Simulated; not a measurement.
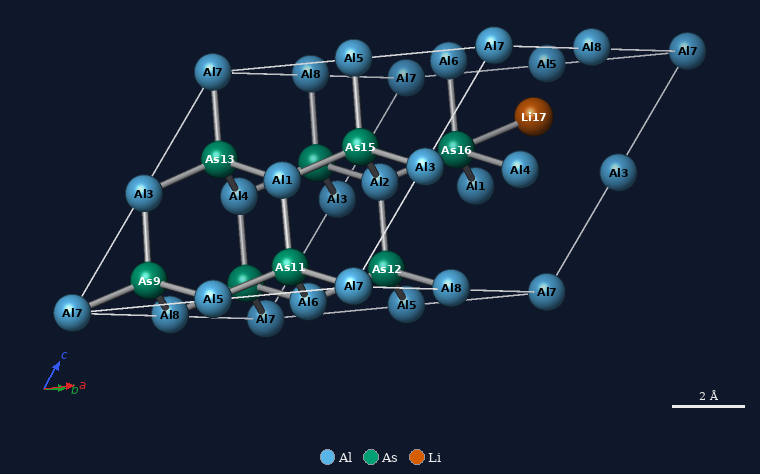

*The input geometry (ball-and-stick view of the cell of the calculation, seen at an oblique angle; atoms are numbered from 1 in the order of the input).*

Near neighbours in the crystal (not all of them lie inside the picture): Al has 4 As at 2.44 to 2.49 Å; As has 4 Al at 2.44 Å; As has 4 Al at 2.44 to 2.49 Å and 1 Li at 2.47 Å; Li has 4 As at 2.47 Å.

**Nudged elastic band, with input and output: LiAl8As8 (part 1 of 3)**

LiAl8As8 (defect cell, 17 atoms in the cell), computed with DFT PBEsol, scalar-relativistic, plane waves, PAW, no spin polarisation.

The structure derives from a Materials Project entry. It belongs to a series of runs on one base structure; here: climbing-image band for the jump of Li by 4.01 A. Figures and captions count atoms from 1; the log counts them from 0 in places.

Log
```
Warning: neb: disabling space-group detection — the band's intermediate images generally break the endpoint symmetry, so no spatial operation reduces the k-mesh or symmetrises the density, except that a semilocal band can use its path's symmetry ahead of convergence; time reversal is kept, so that k and −k are solved as one point where they differ and the mesh holds both, and exact exchange and, on two spinor components, a DFT+U term hold to it where the run has them: on two components no moment then forms, and a state that bears one, which a typed moment (crystal.atoms[].spin; refused beside efield: under a hybrid functional) reaches, can lie lower, under hf by electronvolts; crystal.symmetry.detect: false (a key that needs symmetry detection or time reversal refuses this as the deck is read) with time_reversal: false beside it drops time reversal too
Engine: dft, x86_64-unknown-linux-gnu
Pseudopotentials: kind: paw
Pseudopotential: Al, paw, valence charge 3, recommended cutoff 420 eV (normal), Al.paw
Pseudopotential: As, paw, valence charge 15, recommended cutoff 420 eV (normal), As.paw
Pseudopotential: Li, paw, valence charge 3, recommended cutoff 420 eV (normal), Li.paw
Functional definition: PBEsol
  exchange = pbesol_x
  correlation = pbesol_c
parallel-image band execution: 4 concurrent image workers
NEB image 0
Crystal: 17 atoms, lattice volume = 365.689 Å³
Basis set: ecut = 420 eV, 7119 PW (Γ), exchange–correlation on 108×108×108 points (8 copies of the dense FFT grid, shifted against one another)
Bands: 91, of which v1, the nominal top of the filled ones, is band 74 counted from 1 (73 counted from 0)
Symmetry: 1 space group operations
k-points: 8
Non-local potential: Al, projectors of the file, l = 0: 2, l = 1: 2, l = 2: 1
Non-local potential: As, projectors of the file, l = 0: 2, l = 1: 2, l = 2: 3, l = 3: 1
Non-local potential: Li, projectors of the file, l = 0: 3, l = 1: 2, l = 2: 1
PAW form: soft (Blöchl's): semilocal exchange-correlation on the pseudo side does not see the compensation charge
PAW frozen core: Al, regenerated for the run's functional, and the local potential with it (the file was generated under x = pbe(κ = 0.804, μ = 0.2195149727645171), c = pbe(β = 0.06672455060314922))
PAW frozen core: As, regenerated for the run's functional, and the local potential with it (the file was generated under x = pbe(κ = 0.804, μ = 0.2195149727645171), c = pbe(β = 0.06672455060314922))
PAW one-centre angular grid: Al, 110 points (default); XC on 64 Gauss nodes
PAW one-centre angular grid: As, 590 points (default); XC on 64 Gauss nodes
PAW one-centre angular grid: Li, 110 points (default); XC on 64 Gauss nodes
Initial density: superposition of atomic densities (neutral atoms: chi_scale 0, normalization atom), corrected by the library's trained network
Initial wavefunctions: pseudopotential atomic-orbital guess
Functional: x = pbesol(κ = 0.804, μ = 0.12345679012345678), c = pbesol(β = 0.046)
SCF iter   1: F=—  HF=-42909.576392 eV  |F-HF|=—  |Δ(HF+E_count)|=         —  Δρ=2.99e-3  dr2=6.39e-2  ethr=1.77e-3  ⟨swp⟩=7.2  Hψ=2894  notcnv=0
preconditioner: auto → Resta (q_TF=auto, 2.344 Å⁻¹)  ε∞=4.4  [insulator: Δε(μ)=0.180 eV  Ē_g=8.494 eV  σ=0.020 eV  W_gap=1.00  n_scr=64 (ndim 8)  ℏωp=15.7 eV  f_vac=0.002  D(μ)=0.00/eV (n_scr^D=0)  ε∞_Penn≈4.4]
SCF iter   2: F=—  HF=-42909.563540 eV  |F-HF|=—  |Δ(HF+E_count)|=   1.29e-2  Δρ=1.88e-3  dr2=2.35e-2  ethr=4.35e-5  ⟨swp⟩=2.4  Hψ=929  notcnv=0  defer=77
SCF iter   3: F=—  HF=-42909.561447 eV  |F-HF|=—  |Δ(HF+E_count)|=   2.09e-3  Δρ=5.11e-4  dr2=2.04e-3  ethr=1.60e-5  ⟨swp⟩=2.4  Hψ=1018  notcnv=0  defer=77
SCF iter   4: F=—  HF=-42909.561169 eV  |F-HF|=—  |Δ(HF+E_count)|=   2.78e-4  Δρ=1.95e-4  dr2=2.04e-4  ethr=1.39e-6  ⟨swp⟩=2.0  Hψ=1071  notcnv=0  defer=77
SCF iter   5: F=—  HF=-42909.561245 eV  |F-HF|=—  |Δ(HF+E_count)|=   7.68e-5  Δρ=5.34e-5  dr2=1.35e-5  ethr=1.39e-7  ⟨swp⟩=2.0  Hψ=1071  notcnv=0  defer=77
SCF iter   6: F=—  HF=-42909.561117 eV  |F-HF|=—  |Δ(HF+E_count)|=   1.28e-4  Δρ=1.67e-5  dr2=1.18e-6  ethr=9.21e-9  ⟨swp⟩=2.0  Hψ=1231  notcnv=0  defer=77
SCF iter   7: F=—  HF=-42909.561118 eV  |F-HF|=—  |Δ(HF+E_count)|=   4.32e-7  Δρ=5.49e-6  dr2=1.44e-7  ethr=8.01e-10  ⟨swp⟩=2.0  Hψ=1231  notcnv=0  defer=77
SCF iter   8: F=-42909.561118 eV  HF=-42909.561118 eV  |F-HF|=1.49e-8  |Δ(HF+E_count)|=   2.16e-8  Δρ=1.93e-6  dr2=2.16e-8  ethr=6.80e-11  ⟨swp⟩=4.0  Hψ=2180  notcnv=0
SCF 1 converged in 8 iterations: F = -42909.561118 eV  dr2 = 2.16e-8
  greatest PAW one-centre occupation: 1.000 electrons in one spin orbital (limit 2), on the Li atom at site 16 (counted from 0), in its partial waves of l = 0
NSCF: frozen V_eff on 8 k-points
NEB image 6
SCF iter   1: F=—  HF=-42909.576438 eV  |F-HF|=—  |Δ(HF+E_count)|=         —  Δρ=2.99e-3  dr2=6.39e-2  ethr=1.77e-3  ⟨swp⟩=7.2  Hψ=2885  notcnv=0  defer=1
SCF iter   2: F=—  HF=-42909.563545 eV  |F-HF|=—  |Δ(HF+E_count)|=   1.29e-2  Δρ=1.88e-3  dr2=2.35e-2  ethr=4.35e-5  ⟨swp⟩=2.4  Hψ=929  notcnv=0  defer=77
SCF iter   3: F=—  HF=-42909.561481 eV  |F-HF|=—  |Δ(HF+E_count)|=   2.06e-3  Δρ=5.18e-4  dr2=2.10e-3  ethr=1.60e-5  ⟨swp⟩=2.4  Hψ=1018  notcnv=0  defer=77
SCF iter   4: F=—  HF=-42909.561163 eV  |F-HF|=—  |Δ(HF+E_count)|=   3.18e-4  Δρ=1.96e-4  dr2=2.06e-4  ethr=1.43e-6  ⟨swp⟩=2.0  Hψ=1071  notcnv=0  defer=77
SCF iter   5: F=—  HF=-42909.561238 eV  |F-HF|=—  |Δ(HF+E_count)|=   7.52e-5  Δρ=5.23e-5  dr2=1.32e-5  ethr=1.40e-7  ⟨swp⟩=2.0  Hψ=1071  notcnv=0  defer=77
SCF iter   6: F=—  HF=-42909.561117 eV  |F-HF|=—  |Δ(HF+E_count)|=   1.21e-4  Δρ=1.68e-5  dr2=1.20e-6  ethr=8.96e-9  ⟨swp⟩=2.0  Hψ=1231  notcnv=0  defer=77
SCF iter   7: F=—  HF=-42909.561118 eV  |F-HF|=—  |Δ(HF+E_count)|=   3.90e-7  Δρ=5.57e-6  dr2=1.46e-7  ethr=8.18e-10  ⟨swp⟩=2.0  Hψ=1231  notcnv=0  defer=77
SCF iter   8: F=-42909.561118 eV  HF=-42909.561118 eV  |F-HF|=1.49e-8  |Δ(HF+E_count)|=   3.13e-8  Δρ=1.95e-6  dr2=2.25e-8  ethr=6.80e-11  ⟨swp⟩=4.0  Hψ=2181  notcnv=0
SCF 2 converged in 8 iterations: F = -42909.561118 eV  dr2 = 2.25e-8
[... from here on the iterations of each SCF are left out, up to the last one ...]
NSCF: frozen V_eff on 8 k-points
NEB end point (image 0): max|allowed force component| = 1.065e-3 eV/Å (the criterion of neb.relax_end_points is 1.000e-2)
NEB end point (image 6): max|allowed force component| = 1.064e-3 eV/Å (the criterion of neb.relax_end_points is 1.000e-2)
NEB image 1
preconditioner: auto → Resta (q_TF=auto, 2.344 Å⁻¹)  ε∞=4.4  [insulator: Δε(μ)=0.160 eV  Ē_g=8.482 eV  σ=0.020 eV  W_gap=1.00  n_scr=64 (ndim 8)  ℏωp=15.7 eV  f_vac=0.003  D(μ)=0.00/eV (n_scr^D=0)  ε∞_Penn≈4.4]
SCF 3 converged in 8 iterations: F = -42908.589343 eV  dr2 = 2.12e-8
NEB image 2
preconditioner: auto → Resta (q_TF=auto, 2.344 Å⁻¹)  ε∞=4.4  [insulator: Δε(μ)=0.149 eV  Ē_g=8.439 eV  σ=0.020 eV  W_gap=1.00  n_scr=64 (ndim 8)  ℏωp=15.7 eV  f_vac=0.003  D(μ)=0.00/eV (n_scr^D=0)  ε∞_Penn≈4.4]
SCF 4 converged in 8 iterations: F = -42904.609031 eV  dr2 = 9.13e-8
NEB image 3
preconditioner: auto → Resta (q_TF=auto, 2.344 Å⁻¹)  ε∞=4.5  [insulator: Δε(μ)=0.083 eV  Ē_g=8.392 eV  σ=0.020 eV  W_gap=1.00  n_scr=64 (ndim 8)  ℏωp=15.7 eV  f_vac=0.003  D(μ)=0.27/eV (n_scr^D=0)  ε∞_Penn≈4.5]
SCF 5 converged in 9 iterations: F = -42901.018915 eV  dr2 = 8.20e-8
NEB image 4
preconditioner: auto → Resta (q_TF=auto, 2.344 Å⁻¹)  ε∞=4.4  [insulator: Δε(μ)=0.149 eV  Ē_g=8.440 eV  σ=0.020 eV  W_gap=1.00  n_scr=64 (ndim 8)  ℏωp=15.7 eV  f_vac=0.003  D(μ)=0.00/eV (n_scr^D=0)  ε∞_Penn≈4.4]
SCF 6 converged in 8 iterations: F = -42904.613307 eV  dr2 = 9.39e-8
NEB image 5
SCF 7 converged in 8 iterations: F = -42908.591139 eV  dr2 = 2.12e-8
NEB iter   1: max|band force component| = 2.221e1 eV/Å  barrier→ = 8.5422 eV  barrier← = 8.5422 eV  Δτ_max = 0.1957 Å  (57 SCF iters)
NEB image 1
Initial density: handed on by an earlier stage of this run
Initial wavefunctions: those handed on with the density
preconditioner: auto → Resta (q_TF=auto, 2.344 Å⁻¹)  ε∞=4.4  [insulator: Δε(μ)=0.144 eV  Ē_g=8.504 eV  σ=0.020 eV  W_gap=1.00  n_scr=64 (ndim 8)  ℏωp=15.7 eV  f_vac=0.001  D(μ)=0.00/eV (n_scr^D=0)  ε∞_Penn≈4.4]
SCF 8 converged in 7 iterations: F = -42908.990349 eV  dr2 = 5.84e-8
NEB image 2
preconditioner: auto → Kerker (q_TF=auto, 2.344 Å⁻¹)  [metal: Δε(μ)=0.015 eV  Ē_g=8.473 eV  σ=0.020 eV  W_gap=0.41  n_scr=64 (ndim 8)  ℏωp=15.7 eV  f_vac=0.001  D(μ)=12.20/eV (n_scr^D=88)]
SCF 9 converged in 10 iterations: F = -42906.667421 eV  dr2 = 2.04e-8
NEB image 3
preconditioner: auto → Resta (q_TF=auto, 2.344 Å⁻¹)  ε∞=4.4  [insulator: Δε(μ)=0.304 eV  Ē_g=8.451 eV  σ=0.020 eV  W_gap=0.61  n_scr=64 (ndim 8)  ℏωp=15.7 eV  f_vac=0.001  D(μ)=18.99/eV (n_scr^D=168)  ε∞_Penn≈4.4]
SCF 10 converged in 8 iterations: F = -42904.310187 eV  dr2 = 1.90e-8
NEB image 4
preconditioner: auto → Kerker (q_TF=auto, 2.344 Å⁻¹)  [metal: Δε(μ)=0.016 eV  Ē_g=8.473 eV  σ=0.020 eV  W_gap=0.42  n_scr=64 (ndim 8)  ℏωp=15.7 eV  f_vac=0.001  D(μ)=12.08/eV (n_scr^D=88)]
SCF 11 converged in 10 iterations: F = -42906.670369 eV  dr2 = 2.07e-8
NEB image 5
SCF 12 converged in 7 iterations: F = -42908.991861 eV  dr2 = 5.83e-8
NEB iter   2: max|band force component| = 1.499e1 eV/Å  barrier→ = 5.2509 eV  barrier← = 5.2509 eV  Δτ_max = 0.1958 Å  (42 SCF iters)
[... from here on the SCF iterations and repeated set-up lines of each step are left out, up to the last step ...]
NEB image 1
SCF 13 converged in 7 iterations: F = -42909.170221 eV  dr2 = 2.10e-8
NEB image 2
SCF 14 converged in 8 iterations: F = -42908.137599 eV  dr2 = 1.30e-8
NEB image 3
SCF 15 converged in 9 iterations: F = -42907.100229 eV  dr2 = 9.60e-9
NEB image 4
SCF 16 converged in 8 iterations: F = -42908.139395 eV  dr2 = 1.28e-8
NEB image 5
SCF 17 converged in 7 iterations: F = -42909.171638 eV  dr2 = 2.04e-8
NEB iter   3: max|band force component| = 6.825e0 eV/Å  barrier→ = 2.4609 eV  barrier← = 2.4609 eV  Δτ_max = 0.1962 Å  (39 SCF iters)
NEB image 1
SCF 18 converged in 7 iterations: F = -42909.211748 eV  dr2 = 8.93e-9
NEB image 2
SCF 19 converged in 8 iterations: F = -42908.665348 eV  dr2 = 8.39e-9
NEB image 3
SCF 20 converged in 9 iterations: F = -42908.187603 eV  dr2 = 9.78e-8
NEB image 4
SCF 21 converged in 8 iterations: F = -42908.666232 eV  dr2 = 8.34e-9
NEB image 5
SCF 22 converged in 7 iterations: F = -42909.213153 eV  dr2 = 8.76e-9
NEB iter   4: max|band force component| = 3.613e0 eV/Å  barrier→ = 1.3735 eV  barrier← = 1.3735 eV  Δτ_max = 0.1957 Å  (39 SCF iters)
NEB image 1
SCF 23 converged in 6 iterations: F = -42909.209028 eV  dr2 = 3.63e-8
NEB image 2
SCF 24 converged in 7 iterations: F = -42908.857627 eV  dr2 = 2.56e-8
NEB image 3
SCF 25 converged in 7 iterations: F = -42908.709372 eV  dr2 = 7.52e-8
NEB image 4
SCF 26 converged in 7 iterations: F = -42908.857698 eV  dr2 = 2.52e-8
NEB image 5
SCF 27 converged in 6 iterations: F = -42909.210450 eV  dr2 = 3.65e-8
NEB iter   5: max|band force component| = 1.690e0 eV/Å  barrier→ = 0.8517 eV  barrier← = 0.8517 eV  Δτ_max = 0.1977 Å  (33 SCF iters)
NEB image 1
SCF 28 converged in 6 iterations: F = -42909.194223 eV  dr2 = 2.30e-8
NEB image 2
SCF 29 converged in 7 iterations: F = -42908.910376 eV  dr2 = 1.58e-8
NEB image 3
SCF 30 converged in 7 iterations: F = -42908.924162 eV  dr2 = 7.07e-8
NEB image 4
SCF 31 converged in 7 iterations: F = -42908.910247 eV  dr2 = 1.56e-8
NEB image 5
SCF 32 converged in 6 iterations: F = -42909.195463 eV  dr2 = 2.33e-8
NEB iter   6: max|band force component| = 7.991e-1 eV/Å  barrier→ = 0.6509 eV  barrier← = 0.6509 eV  Δτ_max = 0.1132 Å  (33 SCF iters)
NEB image 1
SCF 33 converged in 6 iterations: F = -42909.181060 eV  dr2 = 6.13e-9
NEB image 2
SCF 34 converged in 6 iterations: F = -42908.919511 eV  dr2 = 5.12e-8
NEB image 3
SCF 35 converged in 7 iterations: F = -42909.005070 eV  dr2 = 3.81e-8
NEB image 4
SCF 36 converged in 6 iterations: F = -42908.919571 eV  dr2 = 4.90e-8
NEB image 5
SCF 37 converged in 6 iterations: F = -42909.182435 eV  dr2 = 6.04e-9
NEB iter   7: max|band force component| = 4.045e-1 eV/Å  barrier→ = 0.6416 eV  barrier← = 0.6416 eV  CI = image 2  Δτ_max = 0.1993 Å  (31 SCF iters)
NEB image 1
SCF 38 converged in 7 iterations: F = -42909.254987 eV  dr2 = 4.23e-9
NEB image 2
SCF 39 converged in 7 iterations: F = -42908.913518 eV  dr2 = 1.35e-8
NEB image 3
SCF 40 converged in 7 iterations: F = -42909.022844 eV  dr2 = 8.34e-8
NEB image 4
SCF 41 converged in 7 iterations: F = -42908.937999 eV  dr2 = 1.44e-8
NEB image 5
SCF 42 converged in 6 iterations: F = -42909.121609 eV  dr2 = 8.88e-8
NEB iter   8: max|band force component| = 1.863e-1 eV/Å  barrier→ = 0.6476 eV  barrier← = 0.6476 eV  CI = image 2  Δτ_max = 0.1984 Å  (34 SCF iters)
NEB image 1
SCF 43 converged in 6 iterations: F = -42909.230881 eV  dr2 = 1.15e-8
NEB image 2
SCF 44 converged in 6 iterations: F = -42908.912437 eV  dr2 = 4.05e-8
NEB image 3
SCF 45 converged in 9 iterations: F = -42908.415289 eV  dr2 = 8.76e-9
NEB image 4
SCF 46 converged in 7 iterations: F = -42908.968009 eV  dr2 = 1.71e-8
NEB image 5
SCF 47 converged in 6 iterations: F = -42909.071049 eV  dr2 = 6.82e-8
NEB iter   9: max|band force component| = 9.973e-1 eV/Å  barrier→ = 1.1458 eV  barrier← = 1.1458 eV  CI = image 3  Δτ_max = 0.0970 Å  (34 SCF iters)
NEB image 1
SCF 48 converged in 6 iterations: F = -42909.194526 eV  dr2 = 2.82e-8
NEB image 2
SCF 49 converged in 6 iterations: F = -42908.917862 eV  dr2 = 7.05e-8
NEB image 3
SCF 50 converged in 10 iterations: F = -42908.788223 eV  dr2 = 1.51e-8
NEB image 4
SCF 51 converged in 7 iterations: F = -42908.949214 eV  dr2 = 6.94e-9
```

A run of the PBEsol path search behind this (17 atoms in its input) took 1.7 min on 4 threads of AMD EPYC 9R45 (Zen 5), with a peak memory of 2.1 GiB. Launch command: `dft run input.yaml --threads 4 --pin off --max-ram 8192MiB --backend cpu --events-out ev --progress --plain --runs-dir out`. The host was shared, so the time is rough. The program was a development build.
